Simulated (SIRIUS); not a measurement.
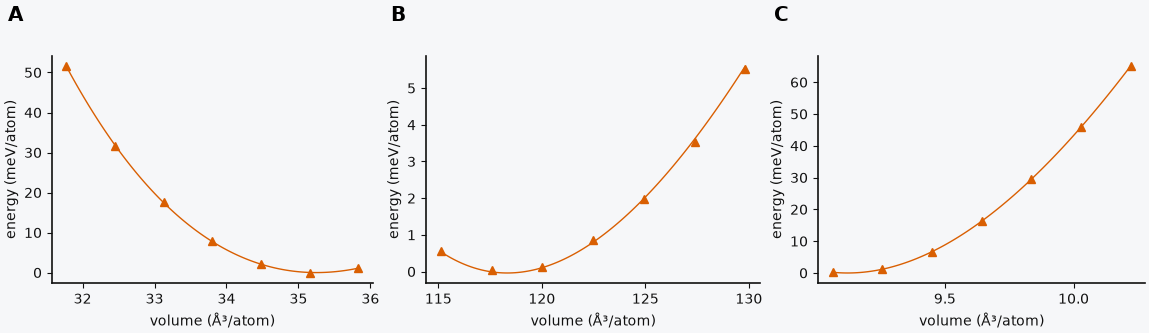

Each panel shows the energy against volume for one of these solids: Cs, Im-3m (No. 229); CuO, P-6m2 (No. 187); Sn, Fd-3m (No. 227).

Calculation (SIRIUS 7.12.0): all-electron LAPW DFT, no spin polarisation; energies at scaled volumes of the given cell, shape and fractions fixed, counted from the fit's minimum, third-order Birch-Murnaghan fit. Level: AM05.

> Match the panels to the solids.

A is Sn (energy from −0.10 meV/atom to 51.58 meV/atom, V0 35.25 Å³/atom, B0 38 GPa); B is Cs (energy from 0.03 meV/atom to 5.53 meV/atom, V0 118.3 Å³/atom, B0 2 GPa); C is CuO (energy from 0.25 meV/atom to 65.05 meV/atom, V0 9.122 Å³/atom, B0 195 GPa).

For CuO, limits of the calculation: coarse k mesh; the atomic fractions, and in a volume scan the shape, are frozen while scaling, which makes layered, chain and framework solids too stiff.

Timing: 3 timed runs behind this (AM05 equation of state) took 3.3 to 7.8 min of wall time each, on 1 to 2 threads of Arm Neoverse V1 or Arm Neoverse V2. The hosts were shared, so the times are rough.
